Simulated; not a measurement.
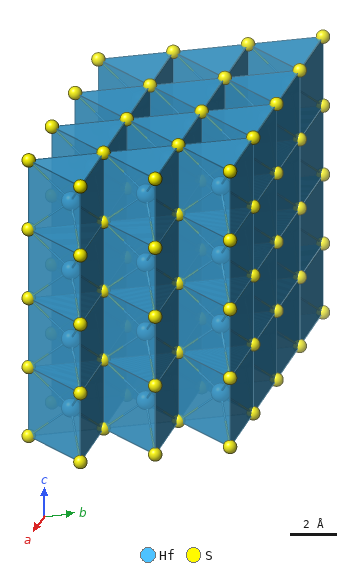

This is the input geometry for a relaxation of a crystal of HfS (set up in P-6m2). A polyhedral model of the cell of the calculation, repeated 3 × 2 × 3 with one cell outlined, seen from a free direction.

Theory: DFT PBE, scalar-relativistic, plane waves, PAW.

Input
```yaml
crystal:
  lattice:
    - [3.38519597, 0.0, 0.0]
    - [-1.69259799, 2.93166566, 0.0]
    - [0.0, 0.0, 3.42923594]
  atoms:
    - { symbol: Hf, position: [0.0, 0.0, 0.0] }
    - { symbol: S, position: [0.66666669, 0.33333334, 0.5] }
basis:
  ecutwfc: 420
kpoints:
  mp_grid: { grid: [18, 18, 16] }
hamiltonian:
  xc: pbe
scf:
  occupations: { method: gaussian, width: 0.1 }
output:
  forces: true
  stress: true
  eigenvalues: true
  write_density: true
  write_potential: true
  elf: true
  volumetric_format: npy
relax:
  adjacent_minimum: "off"
  f_tol: 0.01
  max_steps: 80
  cell: { stress_tol: 0.05 }
```

Run as
```bash
dft run input.yaml --threads 1 --pin off --max-ram 2048MiB --backend cpu --events-out ev --progress --plain --runs-dir out
```

Question: What does the optimiser find from here?

Answer: Over 3 accepted moves (4 points after the start) the energy falls by 3.5 meV per cell of the calculation. All forces vanish by symmetry, so only the cell relaxes. The pressure goes from 2.23 to 0.00 GPa. At 1 point the geometry stayed and the basis and grid were re-selected for the new cell (energy shift of 0.1 meV per cell of the calculation at most each time). The atoms keep their places relative to the cell (all moves are under 0.005 Å). The drawn cell changes as follows: a = b 3.385 → 3.398 Å (+0.4 %), c 3.429 → 3.452 Å (+0.7 %); the volume changes by +1.4 %. Some distances before and after: Hf1–Hf1 3.429 → 3.452 Å, Hf1–S2 2.600 → 2.613 Å, Hf1–Hf1 (another image) 3.385 → 3.398 Å. The space group stays P-6m2 (No. 187). Cost: 97 s on 1 thread of Intel(R) Xeon(R) Platinum 8375C CPU @ 2.90GHz (Ice Lake), with other jobs on the host, peak memory 0.61 GiB.
